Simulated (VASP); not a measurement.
This input was run:

INCAR:
```
SYSTEM = SnO2
  PREC = Accurate
  ENCUT = 520
  EDIFF = 1E-6
  ISMEAR = 0
  SIGMA = 0.02
  LREAL = .False.
  LASPH = .True.
  NELM = 80
  ALGO = Normal
  ISIF = 2
  LWAVE = .False.
  LCHARG = .False.
  METAGGA = R2SCAN
  LMIXTAU = .True.
  KPAR = 2
```

KPOINTS:
```
regular mesh
0
Gamma
  7 7 10
  0 0 0
```

POSCAR:
```
SnO2                                    
1.0
    4.7648180400      0.0000000000      0.0000000000
    0.0000000000      4.7648180400      0.0000000000
    0.0000000000      0.0000000000      3.2074997700
  Sn              O             
     2     4
Direct
     0.5000000000000000    0.5000000000000000    0.5000000000000000
     0.0000000000000000    0.0000000000000000    0.0000000000000000
     0.1940276999999995    0.8059723000000005    0.5000000000000000
     0.8059723000000005    0.1940276999999995    0.5000000000000000
     0.3059723000000005    0.3059723000000005    0.0000000000000000
     0.6940276999999995    0.6940276999999995    0.0000000000000000
```

KPOINTS_OPT:
```
path GXMGZRAZ,XR,MA
10
line-mode
reciprocal
 0.0000000000  0.0000000000  0.0000000000  G
 0.0000000000  0.5000000000  0.0000000000  X

 0.0000000000  0.5000000000  0.0000000000  X
 0.5000000000  0.5000000000  0.0000000000  M

 0.5000000000  0.5000000000  0.0000000000  M
 0.0000000000  0.0000000000  0.0000000000  G

 0.0000000000  0.0000000000  0.0000000000  G
 0.0000000000  0.0000000000  0.5000000000  Z

 0.0000000000  0.0000000000  0.5000000000  Z
 0.0000000000  0.5000000000  0.5000000000  R

 0.0000000000  0.5000000000  0.5000000000  R
 0.5000000000  0.5000000000  0.5000000000  A

 0.5000000000  0.5000000000  0.5000000000  A
 0.0000000000  0.0000000000  0.5000000000  Z

 0.0000000000  0.5000000000  0.0000000000  X
 0.0000000000  0.5000000000  0.5000000000  R

 0.5000000000  0.5000000000  0.0000000000  M
 0.5000000000  0.5000000000  0.5000000000  A
```

System: rutile-type SnO₂, space group P4_2/mnm, 6 atoms in the cell.

Method: r2SCAN, VASP PAW PBE potentials, release 64 (Sn_d, O), no spin polarisation, no spin-orbit coupling, 7×7×10 k mesh, 520 eV cutoff, Gaussian smearing of 0.02 eV (VASP).

Predict the main features of the band structure and density of states. The path is Γ–X–M–Γ–Z–R–A–Z|X–R|M–A.

The bands leave a gap. The gap along this path is 1.74 eV and direct: both edges lie at Γ. The top valence level at Γ is a single band, not degenerate (spin aside). The direct gaps are 6.30 eV at M, 8.08 eV at Z and 6.33 eV at A. Within the window shown, the tallest peak of the filled states lies 1.0 eV under the valence-band top, at about 8.3 states per eV and cell.

The PAW data sets were made with another functional. LDA, GGA and most meta-GGA functionals understate gaps. The cell was derived from a database entry in an earlier step, so it needn't be the measured one.

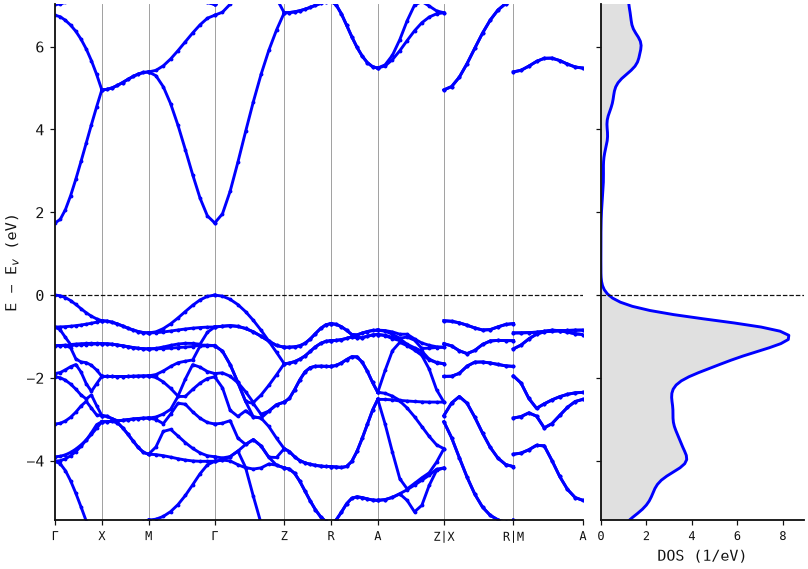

Band structure and density of states. Energies are counted from the top of the valence band. The DOS curve is built from the levels of the k mesh with Gaussians 0.55 eV wide, which also blur the band edges; ripples of that width can come from the mesh.

The r2SCAN band structure behind this (6 atoms in its input) needed 4.1 min on 2 MPI ranks of Intel Xeon Platinum 8488C (Sapphire Rapids). Command: `mpirun -np 2 vasp_std > vasp.out`. The host was shared with other jobs, which can slow a run.
